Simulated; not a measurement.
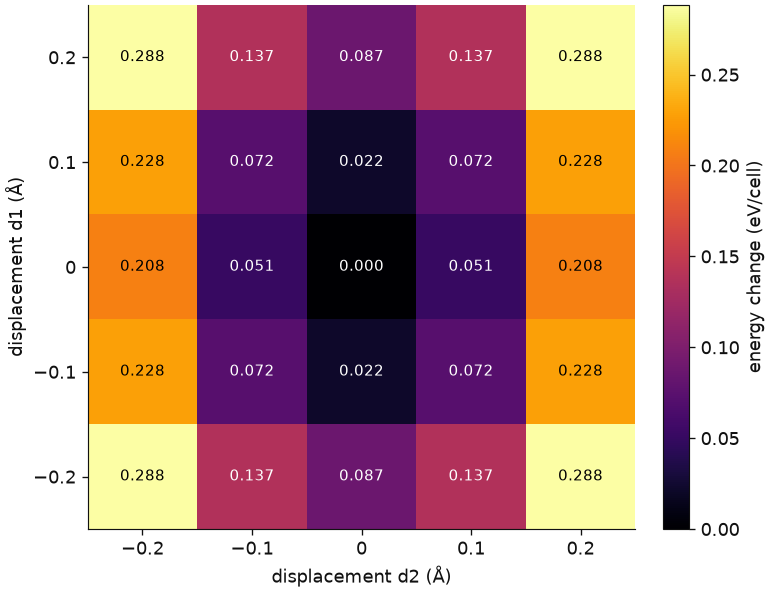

The picture above shows the map of the energy change over displacement d2 and displacement d1.

Computed with an electronic-structure code: one atom of a crystal moved over a plane, all else fixed, by plane-wave density functional theory with PAW datasets, free energies less that of the undisturbed cell, pressure positive in compression. Level: r2SCAN, no spin polarisation.

For which of these solids was it computed?
A. TlF, Fmmm (No. 69), 21.6 Å³/atom, moved atom 2, direction 1 [0.70711, 0.70711, 0.0], direction 2 [0.0, 0.0, 1.0]
B. YRh, Pm-3m (No. 221), 19.8 Å³/atom, moved atom 1, direction 1 [0.70711, 0.70711, 0.0], direction 2 [0.0, 0.0, 1.0]
C. ZrH, P4_2/mmc (No. 131), 13.0 Å³/atom, moved atom 1, direction 1 [1.0, 0.0, 0.0], direction 2 [0.0, 1.0, 0.0]

Answer. C, ZrH: energy change from 0.0000 eV/cell to 0.2884 eV/cell. The others give: YRh, energy change from 0.0000 eV/cell to 0.1614 eV/cell; TlF, energy change from −0.0087 eV/cell to 0.0174 eV/cell.

For TlF, limits of the calculation: reference crystal is not relaxed.

For YRh, limits of the calculation: reference crystal is not relaxed.

For ZrH, limits of the calculation: reference crystal is not relaxed.

Timing: 27 of the runs behind this (r2SCAN single point; inputs of 2 to 4 atoms) needed 9.7 s to 3.4 min of wall time each (median 54 s), on one thread of Arm Neoverse V1 or Arm Neoverse V2. Launch command: `dft run input.yaml --threads 1 --pin off --max-ram 2560MiB --backend cpu --events-out ev --progress --plain --runs-dir out`. The hosts were shared, so the times are rough. The program was a development build.
